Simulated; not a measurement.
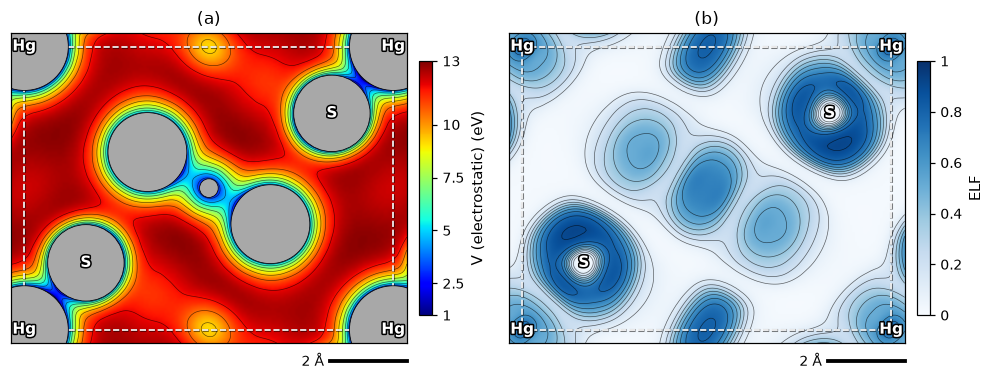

Figure. HgS. (a) electrostatic potential (local pseudopotential plus Hartree) felt by an electron; (b) ELF on the (110) plane of the conventional cell. Grey discs cover the atomic cores in the potential map.

Space group P3₂21.

Method: DFT r2SCAN, scalar-relativistic, plane waves, PAW.

Core electrons are frozen (PAW), and the valence fields are smoothed inside the atomic spheres.

The calculation's input:

```
crystal:
  lattice:
    - [4.162283539, 0.0, 0.0]
    - [-2.0811417695, 3.6046432825, 0.0]
    - [0.0, 0.0, 9.5048359081]
  atoms:
    - { symbol: Hg, position: [0.7136168734, 0.0, 0.6666666667] }
    - { symbol: Hg, position: [0.0, 0.7136168734, 0.3333333333] }
    - { symbol: Hg, position: [0.2863831266, 0.2863831266, 0.0] }
    - { symbol: S, position: [0.4986027286, 0.0, 0.1666666667] }
    - { symbol: S, position: [0.0, 0.4986027286, 0.8333333333] }
    - { symbol: S, position: [0.5013972714, 0.5013972714, 0.5] }
basis:
  ecutwfc: 500
kpoints:
  mp_grid: { grid: [9, 9, 4] }
hamiltonian:
  xc: r2scan
scf:
  occupations: { method: gaussian, width: 0.02 }
output:
  forces: true
  stress: true
  eigenvalues: true
  write_density: true
  write_potential: true
  elf: true
  volumetric_format: npy
relax:
  adjacent_minimum: "off"
  f_tol: 0.005
  max_steps: 50
  cell: { stress_tol: 0.05 }
```

Command:

```sh
dft run input.yaml --threads 4 --pin off --max-ram 10240MiB --backend cpu --events-out ev --progress --plain --runs-dir out
```

Below, planes, directions and counts refer to the conventional cell (a = 4.27 Å, b = 4.27 Å, c = 9.63 Å, α = 90.00°, β = 90.00°, γ = 120.00°).

The fields are those of the relaxed geometry.

### What does the map show?

The plane passes through Hg and S nuclei.
Atoms just off the plane (Hg, 0.5 Å away) can leave unmarked features too.
Hg–S (2.37 Å): the ELF peaks at about 0.85 in the valence shell of S, 0.8 Å from its nucleus, and is about 0.40 at the midpoint.
The ELF also peaks beside S, away from the bonds: lone-pair regions.
The features right at Hg lie inside the PAW spheres, where the map follows smoothed inner orbitals and isn't to be read closely.
Outside the cores the potential energy rises away from the atoms and is highest about 2.2 Å from the nearest atoms; its zero is arbitrary.

### Metal or insulator at this level of theory?

It is gapped, with a Kohn–Sham gap of 1.9 eV on the k-point mesh, an upper bound to the gap of this method.

Run time: a run of the r2SCAN cell relaxation behind this (6 atoms in its input) took 2.9 min (wall time) on 4 threads of AMD EPYC (Zen 3), with a peak memory of 0.93 GiB. The host was shared, and the program was a development build.
